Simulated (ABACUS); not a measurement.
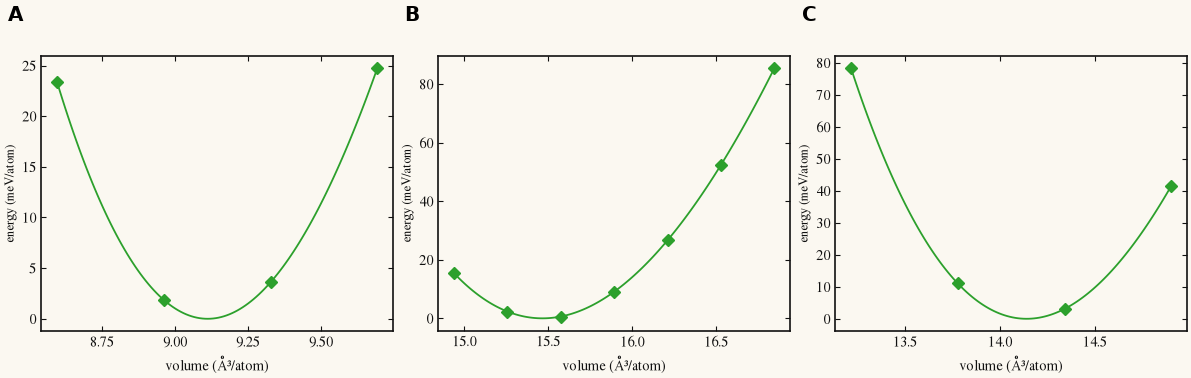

Each panel shows the energy against volume for one of these solids: BN, R3m (No. 160); Ir, Fm-3m (No. 225); Mo, Im-3m (No. 229).

Calculation (ABACUS 3.10.1): DFT in plane waves or numerical atomic orbitals with pseudopotentials, no spin polarisation; energies at scaled volumes of the given cell, shape and fractions fixed, counted from the fit's minimum, third-order Birch-Murnaghan fit. Level: OLYP.

> Which panel belongs to which solid?

A is BN (energy from 1.86 meV/atom to 24.72 meV/atom, V0 9.112 Å³/atom, B0 235 GPa); B is Mo (energy from 0.62 meV/atom to 85.40 meV/atom, V0 15.46 Å³/atom, B0 259 GPa); C is Ir (energy from 3.09 meV/atom to 78.27 meV/atom, V0 14.14 Å³/atom, B0 361 GPa).

For BN, limits of the calculation: shape and atomic fractions are frozen while scaling, which makes layered, chain and framework solids too stiff.

Cost: 15 of the runs behind this (OLYP equation of state) took 2.1 to 11 s of wall time each (median 3.3 s), on 4 MPI ranks of various AMD EPYC and Intel Xeon processors. The hosts were shared, so the times are rough.
